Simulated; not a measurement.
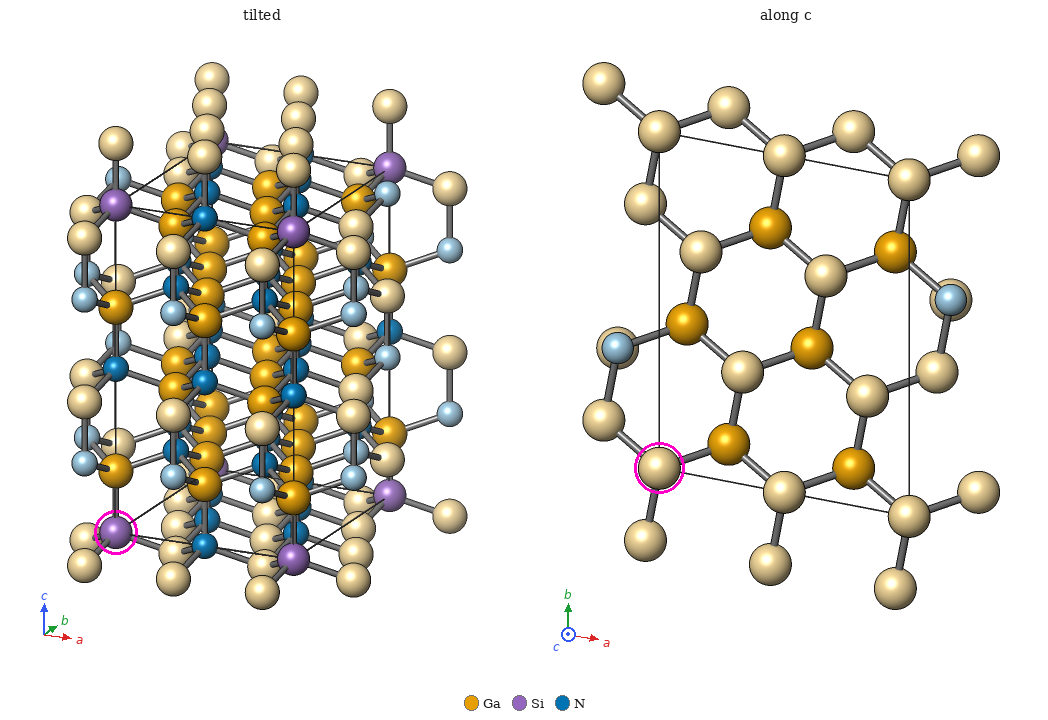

Ball-and-stick representation of a periodic structure, projected slightly off an axis and along the c axis. The frame is the cell (the run's own, in a reduced setting); atoms at its boundary are shown with their periodic copies. Outside the box, the atoms bonded to those within are drawn, in fainter colours.

Cell constants: a = 6.36 Å, b = 8.41 Å, c = 10.33 Å, α = 90.00°, β = 90.00°, γ = 100.89°.

The composition is Ga$_{24}$SiN$_{23}$.

Question: Which atoms are bonded to N?

Answer: Each N has four Ga in a tetrahedral arrangement at about 1.9 Å.

Question: What is the environment of the ringed atom?

Answer: It is the only silicon atom in the cell, bonded to four Ga in a tetrahedral arrangement at about 1.9 Å.

Question: Describe the bonded network.

Answer: The bonds build a three-dimensional framework.

The structure comes from a structure as deposited in the Crystallography Open Database, repeated into a supercell with a point defect put in. Earlier steps of the study may have refined or changed the cell and positions. It went into a calculation with the program.

At this level of theory the cell isn't at rest (compressed, at 15 GPa and force components up to 7.0 eV/Å), so its distances can differ from those at equilibrium, the more so the softer the solid.

A run of the calculation behind this (48 atoms in its input) took 63 s (wall time) on 4 threads of Intel Xeon at 2.6 GHz (Ice Lake), with a peak memory of 3.7 GiB. Command: `dft run input.yaml --threads 4 --pin off --max-ram 8192MiB --backend cpu --events-out ev --progress --plain --runs-dir out`. The host was shared, so the time is rough. The program was a development build.
